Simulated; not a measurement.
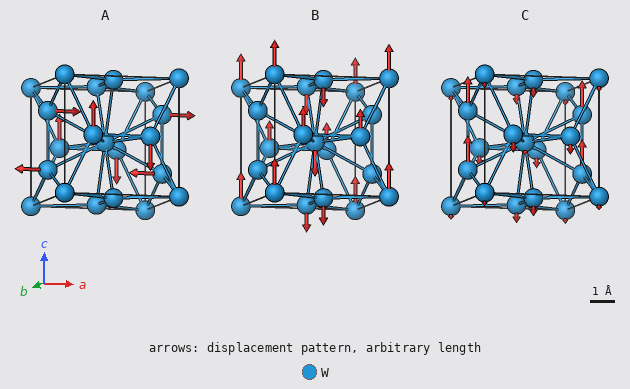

Modes of a crystal of W, space group Pm-3n (No. 223), at the zone centre (one member of each degenerate set). The red arrows give the relative displacements of the atoms. The picture is a ball-and-stick view of the cell of the calculation, seen from a free direction.

The calculation used DFT r2SCAN, scalar-relativistic, plane waves, PAW.

Which are infrared-active and which Raman-active?

A is T₂g, Raman-active by symmetry (146 cm⁻¹). B is T₂u, silent by symmetry (neither infrared- nor Raman-active) (136 cm⁻¹). C is T₁u, infrared-active by symmetry (101 cm⁻¹). The crystal has a centre of inversion, so no mode is both. In a metal the free carriers screen the infrared response.

The r2SCAN phonon run behind this needed 5.9 min on 2 threads of Arm Neoverse V1, with a peak memory of 2.3 GiB. The host was shared, so the time is rough. The program was a development build.
